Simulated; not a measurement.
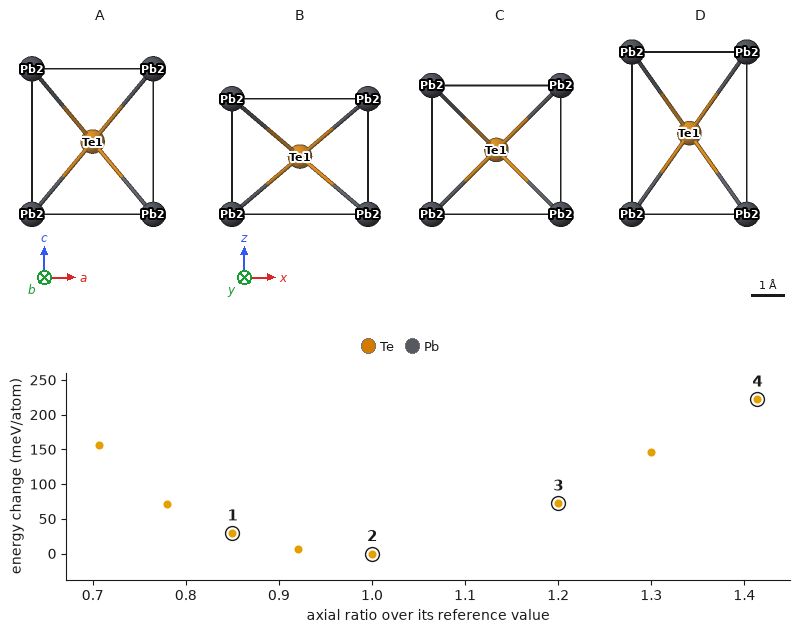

Crystalline TePb (Pm-3m): the ratio of the cell's length along z to its lengths across, counted as 1 for the reference, is changed at fixed volume (a tetragonal or Bain path), with the atoms kept at their fractional coordinates. x, y and z are the Cartesian axes of the input. The frames are shuffled; the numbered points of the plot belong to them. Style: ball-and-stick. Shown: the cell of the calculation, along the b axis.

Method: DFT PBE+D3(BJ), scalar-relativistic, plane waves, PAW. Set-up: plane-wave cutoff 420 eV; k-point mesh 14 × 14 × 14; occupations gaussian; smearing width 0.15 eV; no spin polarisation. Energies (free energies at the smearing named) are counted from the cell as listed in its source, which wasn't relaxed.

> Match the frames to the points.

Point 1 is frame B (the relative ratio 0.85, 29.7 meV/atom); 2 is frame C (the relative ratio 1.00, 0.0 meV/atom); 3 is frame A (the relative ratio 1.20, 72.7 meV/atom); 4 is frame D (the relative ratio 1.414, 222.6 meV/atom). Of the computed points the lowest is at the relative ratio 1.00, 0.0 meV/atom. The end points stand at 156.6 meV/atom (0.707) and 222.6 meV/atom (1.414). The unrelaxed reference is under a pressure of −1.7 GPa. The distortion takes the space group from Pm-3m to P4/mmm. At the relative ratio 1.414 the cell of the drawing goes a 4.002 → 3.566 Å, b 4.002 → 3.566 Å, c 4.002 → 5.042 Å.

Time and hardware: 8 of the runs behind this (PBE+D3(BJ) single point; inputs of 2 atoms) took 5.2 to 13 s of wall time each (median 12 s), on one thread (processor not recorded). Launch command: `dft run input.yaml --threads 1 --pin off --max-ram 1228MiB --backend cpu --events-out ev --progress --plain --runs-dir out`. The program was a development build.
